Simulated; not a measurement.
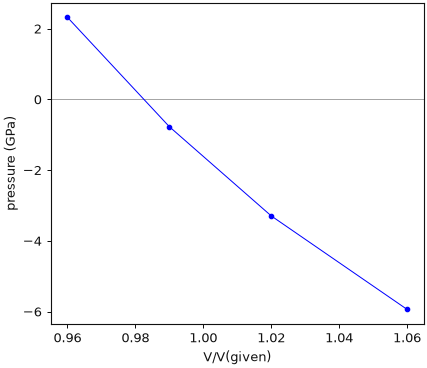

The plot gives the computed pressure against V/V(given) for CdAg, space group Pm-3m (No. 221).

Cell as given: a = 3.330 Å, b = 3.330 Å, c = 3.330 Å, α = 90.00°, β = 90.00°, γ = 90.00°; 2 atoms.

Computed with an electronic-structure code: periodic Kohn-Sham DFT of a crystal at fixed atoms, scaled to the stated factor times the given cell; pressure positive in compression. Level: PBEsol.

- method: frozen-core PAW
- relativity: scalar
- k mesh: 12×12×12
- occupations: Fermi–Dirac
- smearing width: 0.05 eV
- wave cutoff: 420 eV
- PAW set: soft_2

V(given) is 18.46 Å³/atom.

Read off the course of the pressure.

It falls from 2.321 GPa at V/V(given) 0.96 to −5.936 GPa at 1.06, and changes sign near 0.98.

Caveats: PAW files made with PBE.

Time and hardware: 4 timed runs behind this (inputs of 2 atoms) took 2.8 to 3.4 s of wall time each, on one thread of Intel Xeon 6975P-C (Granite Rapids). The hosts were shared, and the program was a development build.
